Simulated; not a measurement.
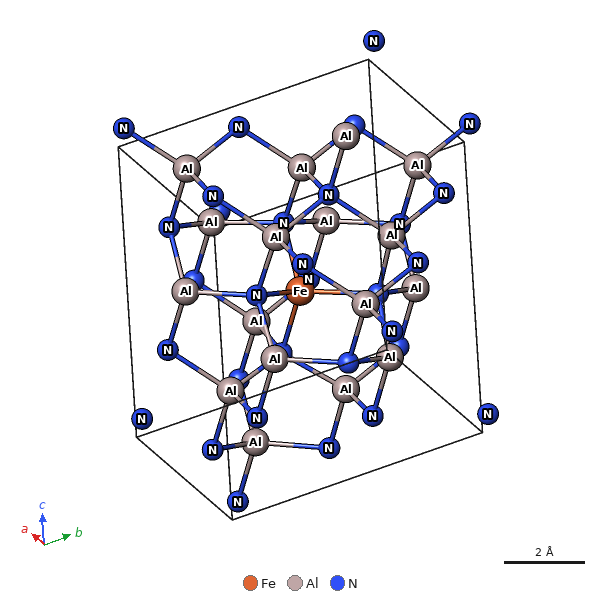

The crystal in a ball-and-stick representation, seen from a general direction. Lines trace the edges of the supercell. The host is AlN, in a cell of 36 sites, and the cell carries a charge of -1.

**Where does the cell differ from the host, and how?**

Iron on an aluminium site (a substitutional impurity). It is bonded to four N in a tetrahedral arrangement at about 2.0 Å.

Calculation details: DFT PBEsol, scalar-relativistic, plane waves, PAW; a kinetic-energy cutoff of 420 eV, the zone sampled with 2×2×2 points, Gaussian smearing of 0.01 eV, collinear spins.

**Does the cell have a net magnetic moment?**

Yes, 4.0 μB in the cell.

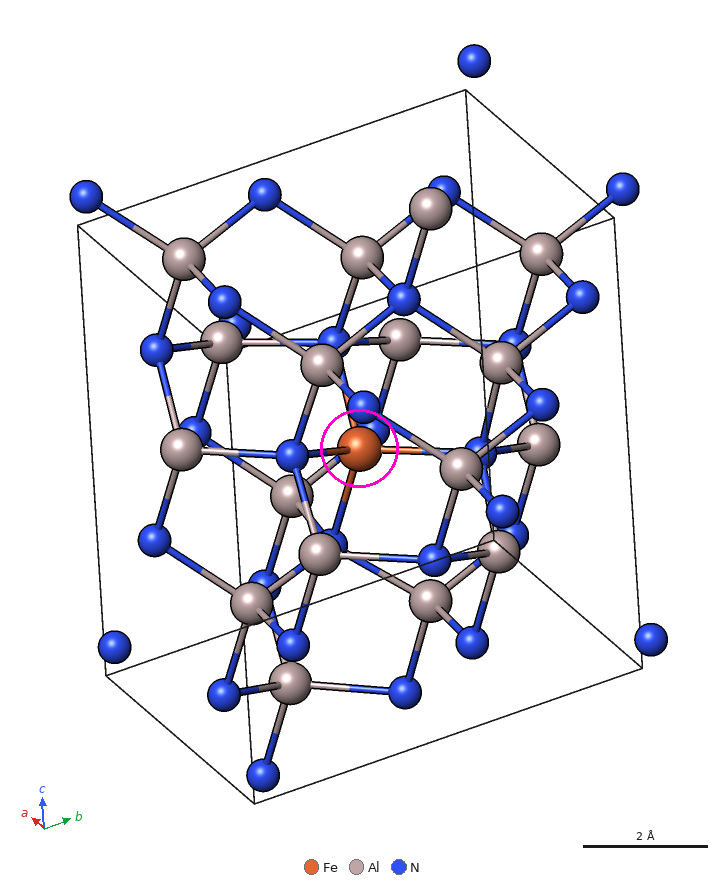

The same cell with a ring at the defect's site.

The atoms were relaxed in the host's cell with DFT PBEsol, scalar-relativistic, plane waves, PAW.

Cost: the PBEsol relaxation behind this (36 atoms in its input) took 27 s (wall time) on 4 threads of Intel Xeon at 2.7 GHz, with a peak memory of 1.2 GiB. The machine was shared, so the time is rough. The program was a development build.
